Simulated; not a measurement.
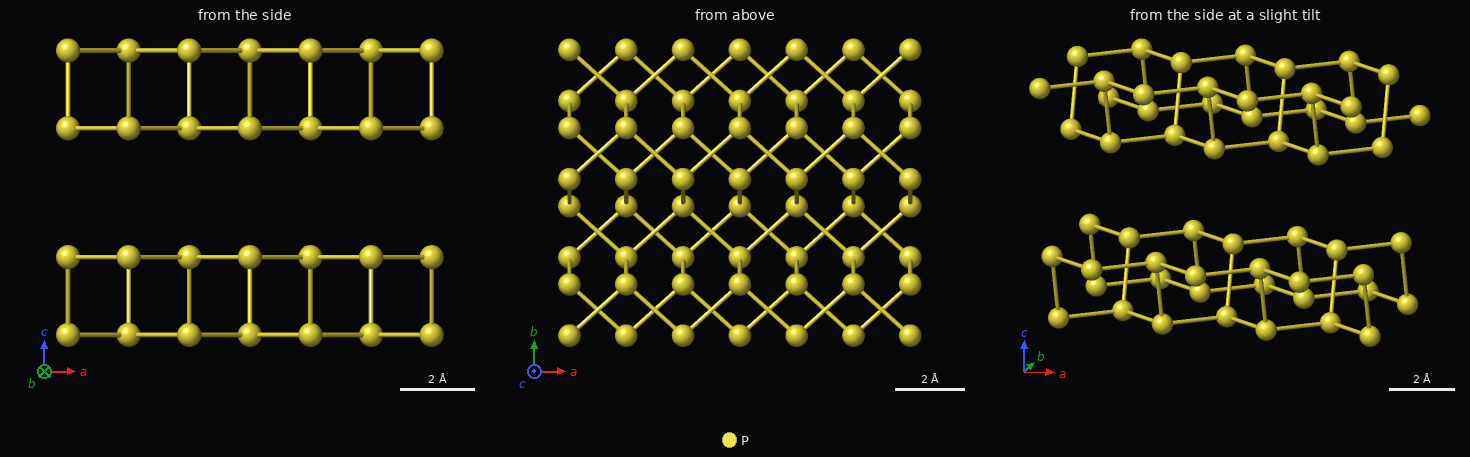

A ball-and-stick picture of a periodic slab, seen from the side, from above and from the side at a slight tilt. The surface normal points up in side views; the vacuum is left out. 3×2 cells are drawn in the plane, with atoms at the edges repeated.

The cell holds 8 P.

> Estimate the thickness.

About 8 Å from the lowest to the highest atom.

> Go down through the slab and list the planes.

Four planes: P / P / P / P.

> Give the coordination of the atoms.

P is linked to three P in a trigonal pyramidal arrangement at about 2.2 Å. The contacts within bonding distance build P layers parallel to the surface.

Origin of the cell: a structure as deposited in the Crystallography Open Database. The crystal was then opened or pressed together across a cut. A calculation with the program used it as input.

Time and hardware: the PBE single point behind this (8 atoms in its input) took 18 s of wall time on 2 threads of Intel Xeon Platinum 8259CL (Skylake/Cascade Lake), with a peak memory of 0.62 GiB. The host was shared with other jobs. The program was a development build.
